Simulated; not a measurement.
W

Input file:

```
crystal:
  lattice:
    - [-0.0406, 2.0097, 2.0097]
    - [2.0097, -0.0406, 2.0097]
    - [2.0097, 2.0097, -0.0406]
  atoms:
    - { symbol: W, position: [0.0, 0.0, 0.0] }
kpoints:
  mp_grid: { grid: [14, 14, 14] }
scf:
  occupations: { method: fermi_dirac, width: 0.05 }
hamiltonian:
  xc: pbesol
  pseudopotentials: { kind: paw }
output:
  forces: true
  stress: true
  eigenvalues: true
  efg: { contact_densities: true }
  write_density: true
  write_potential: true
  elf: true
  volumetric_format: npy
```

Launched as:

```sh
dft run input.yaml --threads 1 --pin off --max-ram 3072MiB --backend cpu --events-out ev --progress --plain --runs-dir out
```

Below, planes, directions and counts refer to the conventional cell (a = 2.90 Å, b = 2.90 Å, c = 6.89 Å, α = 90.00°, β = 90.00°, γ = 120.00°).

Space group R-3m; changed on purpose from its base cell (equal xy, yz and zx shear strains of -2 %, PAW files); computed pressure about −12 GPa in this cell.

The calculation used an electronic-structure code, DFT, PBEsol, PAW with the program's default frozen-core files, scalar-relativistic.

Question: What will maps of the valence pseudo-density and electron localisation function show?

Answer: W–W (2.90 Å): the density is about 0.33 e/Å³ at the midpoint; the ELF is about 0.35 at the midpoint.

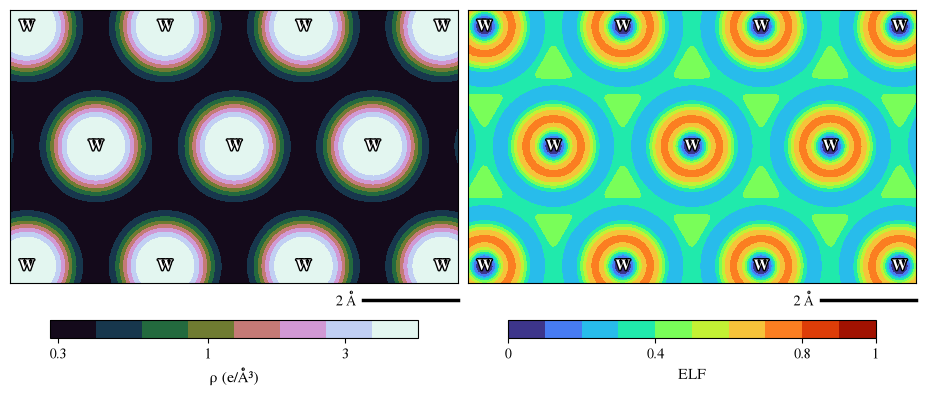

Computed valence pseudo-density and electron localisation function on the (001) plane of the conventional cell, in this order. 

The run behind this took 5.3 s of wall time on one thread of Arm Neoverse V1, with a peak memory of 0.39 GiB. The host was shared with other jobs. The program was a development build.
